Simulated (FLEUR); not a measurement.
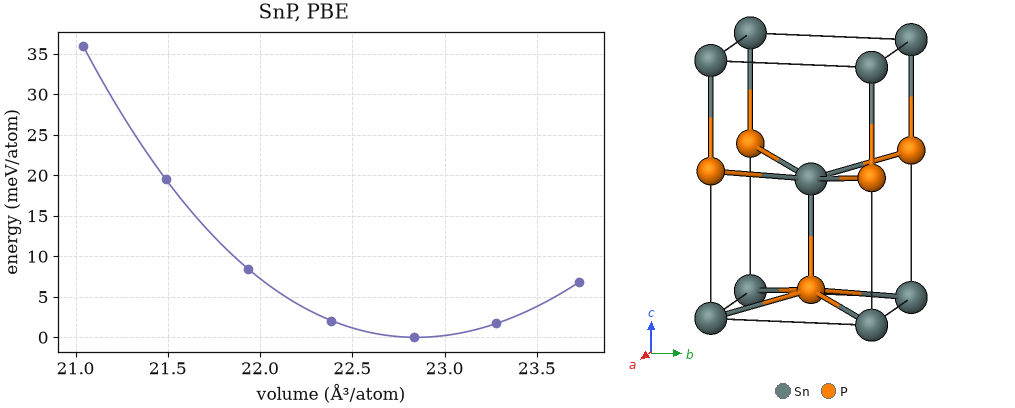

The plot gives the computed energy against volume for SnP, space group I4mm (No. 107). The conventional cell is drawn beside the plot.

Cell as given: a = 4.073 Å, b = 4.073 Å, c = 4.073 Å, α = 123.73°, β = 123.73°, γ = 83.64°; 2 atoms.

Calculation (FLEUR MaX-R8.1 (later development tree)): all-electron LAPW DFT, no spin polarisation; energies at scaled volumes of the given cell, shape and fractions fixed, counted from the fit's minimum, third-order Birch-Murnaghan fit. Level: PBE.

- k mesh: 10×10×10
- occupations: Fermi–Dirac
- smearing width: 0.05 eV
- potentials: all electron
- program settings: basis FLAPW, kmax 4.13 1/bohr

Tabulate the plotted points.

```tsv
volume (Å³/atom)	energy (meV/atom)
21.04	35.92
21.49	19.51
21.94	8.39
22.38	2.06
22.83	0.02
23.28	1.70
23.73	6.81
```

Note: the atomic fractions, and in a volume scan the shape, are frozen while scaling, which makes layered, chain and framework solids too stiff.
